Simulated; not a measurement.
# Two runs on Ag

System: Ag (R-3m, 3 atoms in the cell).
Method of run 1: DFT PBEsol, scalar-relativistic, plane waves, PAW, no spin polarisation.

The structure derives from a Materials Project entry. Text and figures count atoms from 1; the logs count them from 0 in places.

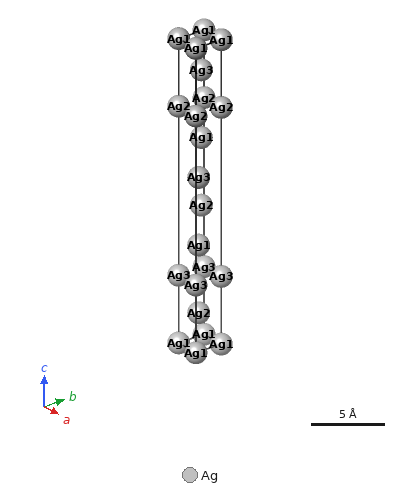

The input geometry (spheres-only view of the cell 3 times as large as that of the calculation, set on its symmetry axes, seen slightly off an axis; atoms are numbered from 1 in the order of the input).

### Input, run 1
```yaml
crystal:
  lattice:
    - [1.4730471633, 0.8504641762, 7.20465]
    - [-1.4730471633, 0.8504641762, 7.20465]
    - [0.0, -1.7009283525, 7.20465]
  atoms:
    - { symbol: Ag, position: [0.0, 0.0, 0.0] }
    - { symbol: Ag, position: [0.777719, 0.777719, 0.777719] }
    - { symbol: Ag, position: [0.222281, 0.222281, 0.222281] }
basis:
  ecutwfc: 420
kpoints:
  mp_grid: { grid: [18, 18, 18] }
hamiltonian:
  xc: pbesol
scf:
  occupations: { method: gaussian, width: 0.1 }
output:
  forces: true
  stress: true
  eigenvalues: true
  populations: true
```

Command:
```bash
dft run input.yaml --threads 1 --pin off --max-ram 2560MiB --backend cpu --events-out ev --progress --plain --runs-dir out
```

Hardware: 1 thread of AMD EPYC (Zen 3), 32 GiB of memory available, shared host.

### Output, shortened to warnings, some set-up lines, iterations and results (run 1)
```
Basis set: ecut = 420 eV, 1057 PW (Γ), FFT grids on a1−a3, a2−a3, a3, exchange–correlation on 40×40×100 points (8 copies of the dense FFT grid, shifted against one another)
Symmetry: 12 space group operations
k-points: 580 of 5832
Initial density: superposition of atomic densities (neutral atoms: chi_scale 0, normalization atom), corrected by the library's trained network
[...]
SCF iter   1: F=—  HF=-22566.643304 eV  |F-HF|=—  |Δ(HF+E_count)|=         —  Δρ=9.75e-3  dr2=4.93e-2  ethr=1.77e-3  ⟨swp⟩=5.5  Hψ=68754  notcnv=0  defer=202
SCF iter   2: F=—  HF=-22566.630906 eV  |F-HF|=—  |Δ(HF+E_count)|=   1.24e-2  Δρ=2.53e-3  dr2=3.48e-3  ethr=8.65e-5  ⟨swp⟩=2.8  Hψ=36299  notcnv=0  defer=223
SCF iter   3: F=—  HF=-22566.630003 eV  |F-HF|=—  |Δ(HF+E_count)|=   9.02e-4  Δρ=1.06e-3  dr2=4.53e-4  ethr=6.11e-6  ⟨swp⟩=2.3  Hψ=25873  notcnv=0  defer=223
SCF iter   4: F=—  HF=-22566.629944 eV  |F-HF|=—  |Δ(HF+E_count)|=   5.91e-5  Δρ=1.79e-4  dr2=2.47e-5  ethr=7.95e-7  ⟨swp⟩=2.6  Hψ=35867  notcnv=0  defer=223
SCF iter   5: F=—  HF=-22566.629939 eV  |F-HF|=—  |Δ(HF+E_count)|=   5.05e-6  Δρ=6.11e-5  dr2=5.42e-6  ethr=4.34e-8  ⟨swp⟩=2.8  Hψ=35542  notcnv=0  defer=223
SCF iter   6: F=—  HF=-22566.629938 eV  |F-HF|=—  |Δ(HF+E_count)|=   7.55e-7  Δρ=3.21e-5  dr2=6.05e-7  ethr=9.50e-9  ⟨swp⟩=2.5  Hψ=31655  notcnv=0  defer=223
SCF iter   7: F=-22566.629938 eV  HF=-22566.629938 eV  |F-HF|=6.16e-8  |Δ(HF+E_count)|=   1.50e-7  Δρ=9.35e-6  dr2=8.86e-8  ethr=1.75e-10  ⟨swp⟩=7.7  Hψ=78652  notcnv=0
SCF 1 converged in 7 iterations: F = -22566.629938 eV  dr2 = 8.86e-8
SCF converged after 7 iterations
Free energy (F): -22566.629938 eV
Harris-Foulkes:  -22566.629938 eV  (|F-HF|=6.16e-8)
Internal energy: -22566.625852 eV  (E = F + TS)
E sigma→0 (E₀):  -22566.627895 eV
Entropy (-TS):   -0.004086 eV (-1.362 meV/atom)
Fermi energy:    15.890439 eV
--- Per-component energies (eV) ---
  E_band       = -772.419812
  E_kinetic    = 1579.204533
  E_local      = -6848.613281  (includes V_loc(G=0)·N_el)
  E_nonlocal   = 248.316850
  E_hartree    = 3091.908545
  E_xc         = -549.369263
  E_vxc        = -700.836104  (∫ρ·V_xc dr)
  E_paw        = -11504.062488  (= ΣΔE_a)
  E_vpaw       = -1234.290194  (= ΣTr[D̂ρ^β])
  E_aug_tail   = 0.000913  (compensation charges beyond the density's cutoff)
  E_ewald      = -8584.979879
  E_core_change = 0.968217  (= ΣΔE_core)
  E_smearing   = -0.004086  (= −TS)
  E_closure    = 0.000000  (closes the sum)
  Σ components = -22566.629938   (vs F -22566.629938, Δ=0.00e0)
--- Forces (eV/Å), atoms counted from 1 ---
  atom   1  Ag    -0.00000000     0.00000000     0.00000000
  atom   2  Ag    -0.00000000     0.00000000    -0.00395556
  atom   3  Ag     0.00000000    -0.00000000     0.00395556
  max |Σ_I F_I| component: 8.67e-19 eV/Å
--- Stress (GPa, compression-positive) ---
       -7.479376       0.000000       0.000000
        0.000000      -7.479376      -0.000000
        0.000000      -0.000000      -7.423329
  P = ⅓ Tr σ = -7.4607 GPa (-74.607 kbar)
--- Löwdin populations: 3 sites ---
  site symbol       q [e]
     0     Ag     18.8769
     1     Ag     18.8799
     2     Ag     18.8799
  spilling = 0.006374 (of n_electrons = 57.000000)
```

Run 2 used a changed input.

### The two runs side by side

```tsv
quantity	run 1	run 2
outcome	converged	converged
free energy per atom (eV)	−7522.2100	−7522.1717
energy per atom, smearing taken to zero (eV)	−7522.2093	−7522.1706
gap on the mesh (eV)	0.00	0.00
pressure (GPa)	−7.46	−6.67
largest force (eV/Å)	0.004	0.003
SCF iterations	7	7
irreducible k-points	580	32
plane waves at Γ	1057	1057
wall time (shared host)	75 s	3.4 s
```

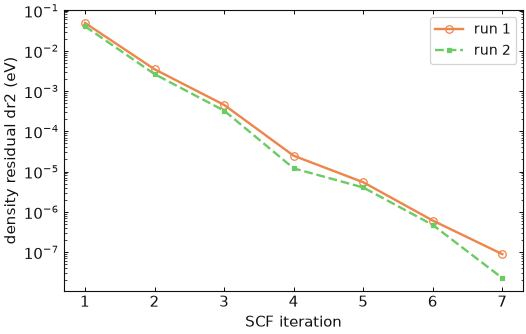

Convergence of the two runs: density residual dr2 against the SCF iteration. Run 1 takes 7 iterations in all, and run 2 takes 7.

What was changed in the input?

The change (lines with − go, lines with + come):
```diff
-  mp_grid: { grid: [18, 18, 18] }
+  mp_grid: { grid: [6, 6, 6] }
-  populations: true
```

The free energy of run 2 is 38.3 meV per atom higher, which measures how much it depends on this numerical setting. The pressure goes from −7.46 to −6.67 GPa. The number of SCF iterations is the same. The irreducible k-points go from 580 to 32. On the same kind of shared host run 2 took about 0.046 times as long.

### Output, shortened to warnings, some set-up lines, iterations and results (run 2)
```
Basis set: ecut = 420 eV, 1057 PW (Γ), FFT grids on a1−a3, a2−a3, a3, exchange–correlation on 40×40×100 points (8 copies of the dense FFT grid, shifted against one another)
Symmetry: 12 space group operations
k-points: 32 of 216
Initial density: superposition of atomic densities (neutral atoms: chi_scale 0, normalization atom), corrected by the library's trained network
[...]
SCF iter   1: F=—  HF=-22566.525855 eV  |F-HF|=—  |Δ(HF+E_count)|=         —  Δρ=8.92e-3  dr2=4.06e-2  ethr=1.77e-3  ⟨swp⟩=5.6  Hψ=3824  notcnv=0  defer=10
SCF iter   2: F=—  HF=-22566.515773 eV  |F-HF|=—  |Δ(HF+E_count)|=   1.01e-2  Δρ=2.29e-3  dr2=2.64e-3  ethr=7.12e-5  ⟨swp⟩=2.7  Hψ=2013  notcnv=0  defer=12
SCF iter   3: F=—  HF=-22566.515124 eV  |F-HF|=—  |Δ(HF+E_count)|=   6.49e-4  Δρ=9.54e-4  dr2=3.26e-4  ethr=4.63e-6  ⟨swp⟩=2.3  Hψ=1458  notcnv=0  defer=12
SCF iter   4: F=—  HF=-22566.515094 eV  |F-HF|=—  |Δ(HF+E_count)|=   3.06e-5  Δρ=1.47e-4  dr2=1.20e-5  ethr=5.72e-7  ⟨swp⟩=2.5  Hψ=1985  notcnv=0  defer=12
SCF iter   5: F=—  HF=-22566.515081 eV  |F-HF|=—  |Δ(HF+E_count)|=   1.26e-5  Δρ=5.89e-5  dr2=4.02e-6  ethr=2.10e-8  ⟨swp⟩=2.1  Hψ=1812  notcnv=0  defer=12
SCF iter   6: F=—  HF=-22566.515081 eV  |F-HF|=—  |Δ(HF+E_count)|=   4.60e-7  Δρ=2.30e-5  dr2=4.71e-7  ethr=7.06e-9  ⟨swp⟩=2.0  Hψ=1741  notcnv=0  defer=12
SCF iter   7: F=-22566.515081 eV  HF=-22566.515081 eV  |F-HF|=1.47e-8  |Δ(HF+E_count)|=   7.11e-8  Δρ=5.49e-6  dr2=2.25e-8  ethr=1.75e-10  ⟨swp⟩=7.8  Hψ=4237  notcnv=0
SCF 1 converged in 7 iterations: F = -22566.515081 eV  dr2 = 2.25e-8
SCF converged after 7 iterations
Free energy (F): -22566.515081 eV
Harris-Foulkes:  -22566.515081 eV  (|F-HF|=1.47e-8)
Internal energy: -22566.508498 eV  (E = F + TS)
E sigma→0 (E₀):  -22566.511789 eV
Entropy (-TS):   -0.006583 eV (-2.194 meV/atom)
Fermi energy:    15.842070 eV
--- Per-component energies (eV) ---
  E_band       = -771.482106
  E_kinetic    = 1579.637170
  E_local      = -6849.810669  (includes V_loc(G=0)·N_el)
  E_nonlocal   = 248.467039
  E_hartree    = 3092.880145
  E_xc         = -549.418255
  E_vxc        = -700.899474  (∫ρ·V_xc dr)
  E_paw        = -11504.253179  (= ΣΔE_a)
  E_vpaw       = -1234.624791  (= ΣTr[D̂ρ^β])
  E_aug_tail   = 0.000913  (compensation charges beyond the density's cutoff)
  E_ewald      = -8584.979879
  E_core_change = 0.968217  (= ΣΔE_core)
  E_smearing   = -0.006583  (= −TS)
  E_closure    = 0.000000  (closes the sum)
  Σ components = -22566.515081   (vs F -22566.515081, Δ=0.00e0)
--- Forces (eV/Å), atoms counted from 1 ---
  atom   1  Ag    -0.00000000     0.00000000    -0.00000000
  atom   2  Ag     0.00000000    -0.00000000     0.00348846
  atom   3  Ag     0.00000000     0.00000000    -0.00348846
  max |Σ_I F_I| component: 1.31e-31 eV/Å
--- Stress (GPa, compression-positive) ---
       -6.352435      -0.000000      -0.000000
       -0.000000      -6.352435       0.000000
       -0.000000       0.000000      -7.314921
  P = ⅓ Tr σ = -6.6733 GPa (-66.733 kbar)
```

For run 1: The cell is under a tension of 7.5 GPa at this level, so it is not at its volume of zero pressure. For run 2: The cell is under a tension of 6.7 GPa at this level, so it is not at its volume of zero pressure.
